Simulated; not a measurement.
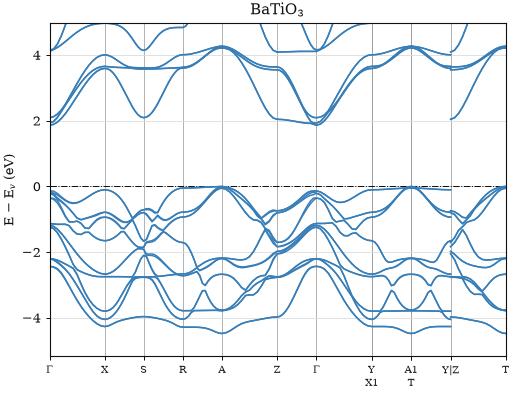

What does this figure show?

Band structure of BaTiO3, space group Amm2 (No. 38), 5 atoms in the primitive cell (a = 3.99 Å, b = 4.02 Å, c = 4.02 Å, α = 89.83°, β = 90.00°, γ = 90.00°). Level of theory: PBEsol, built-in PAW, spin-orbit coupling, no magnetisation, 7×7×7 k mesh, 420 eV cutoff, Fermi-Dirac smearing of 0.05 eV. Energies are counted from the top of the valence band.

A semiconductor. The gap along this path is 1.86 eV and indirect, from the valence-band top at A to the conduction-band bottom at Γ; the smallest direct gap is 2.00 eV, at Γ. At R the top valence band lies only 0.05 eV lower. The top valence band spans 1.0 eV and the lowest conduction band 2.4 eV. The direct gaps are 4.21 eV at T, 4.21 eV at A1 and 4.21 eV at A.

The PAW data sets were made with another functional. LDA, GGA and most meta-GGA functionals understate gaps. The cell is at −4 GPa in this functional. In reduced coordinates of the cell that was run, X is (0, 0.499, −0.499), S is (0, 0, −0.5), R is (−0.5, 0, −0.5), A is (−0.5, 0.499, −0.499), Z is (−0.5, 0, 0), Y is (0, −0.5, −0.5), X1 is (0, −0.499, −0.501), A1 is (−0.5, −0.499, −0.501) and T is (−0.5, −0.5, −0.5).

The PBEsol band structure with spin-orbit coupling behind this (5 atoms in its input) took 91 s of wall time on 2 threads of Arm Neoverse V1, with a peak memory of 0.84 GiB. The command was `dft run input.yaml --threads 2 --pin off --max-ram 5632MiB --backend cpu --events-out ev --progress --plain --runs-dir out`. The host was shared, so the time is rough. The program was a development build.
